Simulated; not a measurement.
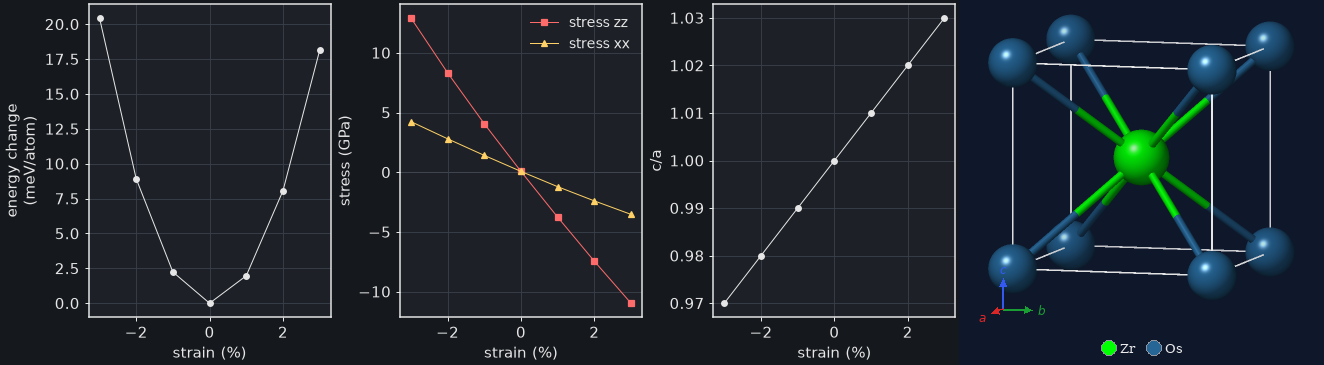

The picture above shows the energy change, stress zz, c/a and stress xx against strain for ZrOs, space group Pm-3m (No. 221). The cell is drawn beside the plot.

The given structure:
```yaml
crystal:
  lattice:
    - [3.27293, 0.00000, 0.00000]
    - [0.00000, 3.27293, 0.00000]
    - [0.00000, 0.00000, 3.27293]
  atoms:
    - { symbol: Zr, position: [0.50000, 0.50000, 0.50000] }
    - { symbol: Os, position: [0.00000, 0.00000, 0.00000] }
```

Computed with an electronic-structure code: energy, stress and cell of a relaxed crystal along a series of strains, atoms and what the cell freedom names relaxed within the symmetry; stress is positive in compression; plane waves with PAW datasets, Γ-centred k mesh; energies extrapolated to zero smearing. Level: r2SCAN, no spin polarisation.

```
       setting                              value
   wave cutoff                             500 eV
        k mesh                           16×16×16
   occupations                           Gaussian
smearing width                             0.1 eV
   strain kind  stretch along c with a and b held
  cell freedom        cell held, only c stretched
```

The stress yy equals the stress xx.

Q: Is the starting structure at a minimum along this coordinate?

A: Yes: the energy rises on both sides of the starting structure, which is therefore a minimum along this path.

Q: What does the stress zz do across the range?

A: It falls from 12.92 GPa at strain −3 % to −10.97 GPa at 3 %, and changes sign near 0 %.

Q: How does the c/a vary with strain?

A: It rises from 0.97 at strain −3 % to 1.03 at 3 %.

Q: What does the stress xx do across the range?

A: It falls from 4.24 GPa at strain −3 % to −3.53 GPa at 3 %, and changes sign near 0 %.

Time and hardware: 7 timed runs behind this (r2SCAN single point; inputs of 2 atoms) took 11 to 38 s of wall time each (median 28 s), on one thread of Arm Neoverse V1. Launch command: `dft run input.yaml --threads 1 --pin off --max-ram 2560MiB --backend cpu --events-out ev --progress --plain --runs-dir out`. The hosts were shared with other jobs. The program was a development build.
